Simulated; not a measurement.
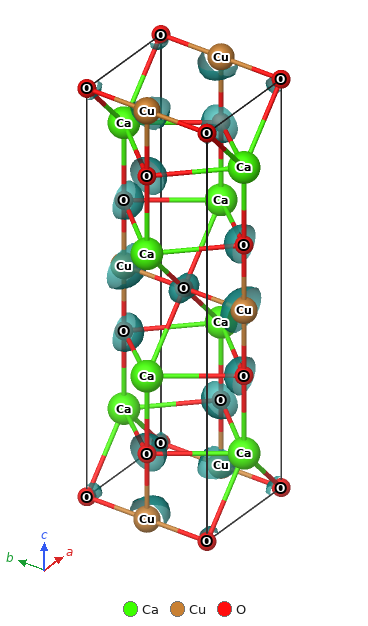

Figure. Ca$_{2}$CuO$_{3}$. Density of the Kohn–Sham states from −4.8 to −2.4 eV about the Fermi level (the middle third of the occupied valence band), scaled to one electron a cell: teal surface at 0.08 1/Å³, in the conventional cell seen at an oblique angle.

Space group Immm; not relaxed (largest force 0.3 eV/Å); the calculation finds a residual pressure of about 3 GPa at this fixed cell; spin-polarised. Net moment 0.2 μB in the 6-atom cell of the calculation; other magnetic orders weren't tried. Effective Hubbard U: 4.0 eV on Cu d.

All numbers below come from DFT PBE+U, scalar-relativistic, plane waves, PAW.

In a PAW calculation such maps are meaningful between the atoms, not at the nuclei.

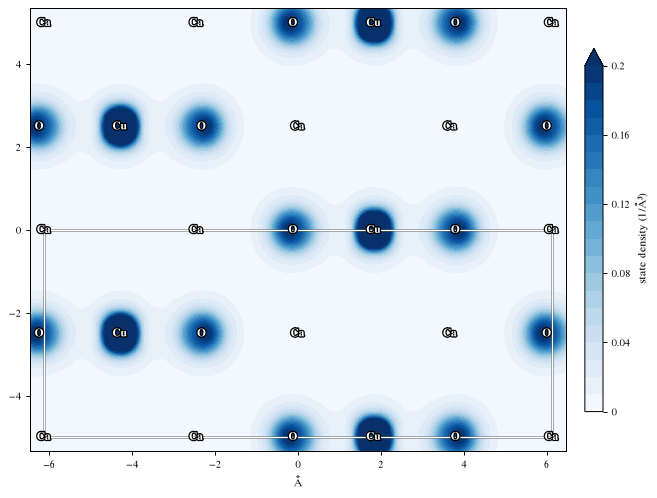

Also shown: a map on the (11̄0) plane of the conventional cell.

**Describe these states.**

Projected on a minimal set of atomic orbitals (Löwdin), they are O 2p (60 %) and Cu 3d (35 %). In space (atomic cells sized by Bader volumes) the density divides as O about 55 %, Cu about 35 % and Ca little. Up and down spins contribute about equally. Little of the density lies between the atoms' surroundings.

Cost: of two timed runs behind this (inputs of 6 atoms), the shorter needed 30 s of wall time and the longer 85 s, on 2 threads of Arm Neoverse N1. Launch command: `dft run input.yaml --threads 2 --pin off --max-ram 4096MiB --backend cpu --events-out ev --progress --plain --runs-dir out`. The hosts were shared, so the times are rough. The program was a development build.
